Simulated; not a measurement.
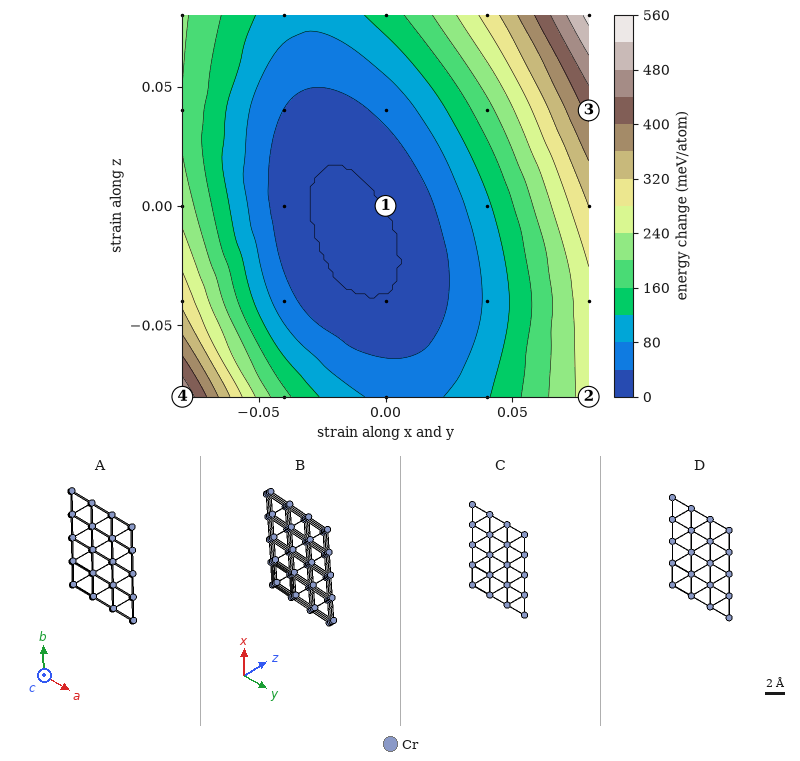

A scan of a crystal of Cr (Im-3m): the cell is strained equally along x and y and separately along z, with the atoms kept at their fractional coordinates. x, y and z are the Cartesian axes of the input. The map is interpolated between the computed points (dots). The frames are shuffled; each belongs to one numbered point. A ball-and-stick model of the cell of the calculation, repeated 3 × 4 × 3 with one cell outlined, seen along the c axis.

The calculation used DFT PBE, scalar-relativistic, plane waves, PAW. Settings: plane-wave cutoff 420 eV; k-point mesh 24 × 24 × 24; occupations gaussian; smearing width 0.15 eV; no spin polarisation. Energies (free energies at the smearing named) are counted from the cell as listed in its source, which wasn't relaxed.

Which frame belongs to which numbered point?

Answer. Point 1 is frame D, at (0.000, 0.000) and 0 meV/atom; 2 is frame B, at (0.080, −0.080) and 259 meV/atom; 3 is frame A, at (0.080, 0.040) and 411 meV/atom; 4 is frame C, at (−0.080, −0.080) and 479 meV/atom. In pairs of (strain along x and y; strain along z): the lowest computed point lies at (0.000, 0.000) (0 meV/atom), the highest at (0.080, 0.080) (534 meV/atom). The valley is tilted: raising the in-plane strain is made harder by raising the strain along z. Over the ranges scanned the energy rises more along the first axis, the in-plane strain. The pressure runs from −38.7 GPa at (0.080, 0.080) to 85.2 GPa at (−0.080, −0.080).

Limits of the set-up: an element that often carries a moment was run without spin polarisation.

Cost: 25 of the runs behind this (PBE single point) took 2.3 to 8.7 s of wall time each (median 6.1 s), on one thread of Arm Neoverse V2. Launch command: `dft run input.yaml --threads 1 --pin off --max-ram 2560MiB --backend cpu --events-out ev --progress --plain --runs-dir out`. The hosts were shared with other jobs. The program was a development build.
